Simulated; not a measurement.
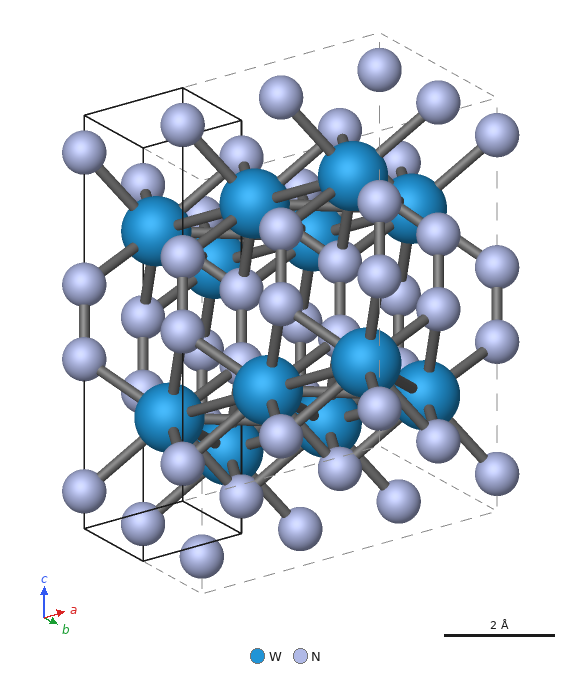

The figure gives a ball-and-stick picture of the atoms, viewed from a general direction. A block of 3×2×1 cells is shown, with one conventional unit cell in solid outline. Cell: a = 2.902 Å, b = 2.902 Å, c = 7.740 Å, α = 90.00°, β = 90.00°, γ = 120.00°.

- The solid is WN$_{2}$.
- The lattice is primitive hexagonal and the space group P6_3/mmc (No. 194).
- The cell comprises 2 formula units: 2 W, 4 N.
- W is linked to six W and six N (about 2.9 Å to W, 2.1 Å to N). The coordination shell of N holds three W and one N (about 2.1 Å to W, 1.4 Å to N).
- The bonds build a three-dimensional framework.

The initial geometry was a structure listed in the Materials Project. The picture shows the end point of a geometry optimisation with the program, DFT PBEsol, scalar-relativistic, plane waves, PAW.

The PBEsol cell relaxation behind this (6 atoms in its input) took 40 s on one thread of Intel Xeon Platinum 8375C (Ice Lake), with a peak memory of 0.45 GiB. The host was shared, so the time is rough. The program was a development build.
